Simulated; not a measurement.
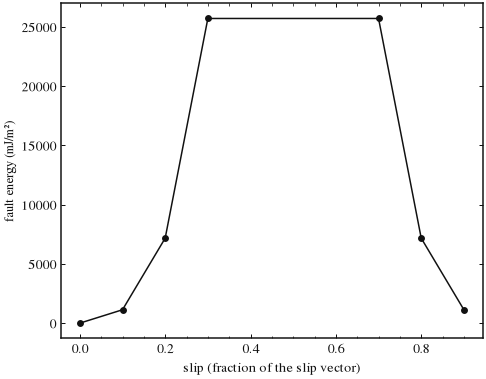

The plot gives the computed fault energy against slip for HfO₂, space group P4_2/nmc (No. 137).

Structure:
```yaml
crystal:
  lattice:
    - [-3.60430, 0.00000, 0.00000]
    - [0.00000, -3.60430, 0.00000]
    - [0.00000, 0.00000, 10.52793]
  atoms:
    - { symbol: Hf, position: [0.50000, 0.50000, 0.20170] }
    - { symbol: Hf, position: [0.50000, 0.50000, 0.70170] }
    - { symbol: Hf, position: [0.00000, 0.00000, 0.45170] }
    - { symbol: Hf, position: [0.00000, 0.00000, 0.95170] }
    - { symbol: O, position: [0.00000, 0.50000, 0.29833] }
    - { symbol: O, position: [0.00000, 0.50000, 0.79833] }
    - { symbol: O, position: [0.50000, 0.00000, 0.35507] }
    - { symbol: O, position: [0.50000, 0.00000, 0.85507] }
    - { symbol: O, position: [0.50000, 0.00000, 0.10507] }
    - { symbol: O, position: [0.50000, 0.00000, 0.60507] }
    - { symbol: O, position: [0.00000, 0.50000, 0.04833] }
    - { symbol: O, position: [0.00000, 0.50000, 0.54833] }
```

How it was computed, with an electronic-structure code: rigid slide of a crystal across a plane by tilting cell vector c, one fault a cell, unrelaxed, by plane-wave density functional theory with PAW datasets, free energies less that of the undisturbed cell; scalar-relativistic. Level: PBE, no spin polarisation.

- wave cutoff: 420 eV
- k mesh: 6×6×2
- occupations: Gaussian
- smearing width: 0.05 eV
- k shift: (0, 0, 0) (mesh steps)
- start: relaxed
- height of the cut: 0 (fraction of cell vector c)
- slip vector: (0, 1) (multiples of cell vectors a and b)

The points at slip 0.7, 0.8 and 0.9 follow from computed ones by symmetry.

From this curve and the settings, what does the calculation give for the shear traction and gap on the k mesh at the same points?

The shear traction goes from 0 GPa at slip 0.0 to −75 GPa at 0.9, not monotonically, with a high of 758 GPa at 0.3 and a low of −758 GPa at 0.7. The gap on the k mesh stays open and runs from 4.670 eV at slip 0.0 to 4.560 eV at 0.9, with its least value, 2.790 eV, at 0.3.

```tsv
slip (fraction of the slip vector)	shear traction (GPa)	gap on the k mesh (eV)
0.0	0	4.670
0.1	75	4.560
0.2	296	3.855
0.3	758	2.790
0.7	-758	2.790
0.8	-296	3.855
0.9	-75	4.560
```

Caveats: atoms far too close at some points of the scan.

Cost: 4 of the runs behind this (PBE single point; inputs of 12 atoms) took 6.2 to 29 s of wall time each, on 2 threads of Arm Neoverse V2. Launch command: `dft run input.yaml --threads 2 --pin off --max-ram 5120MiB --backend cpu --events-out ev --progress --plain --runs-dir out`. The hosts were shared, and the program was a development build.
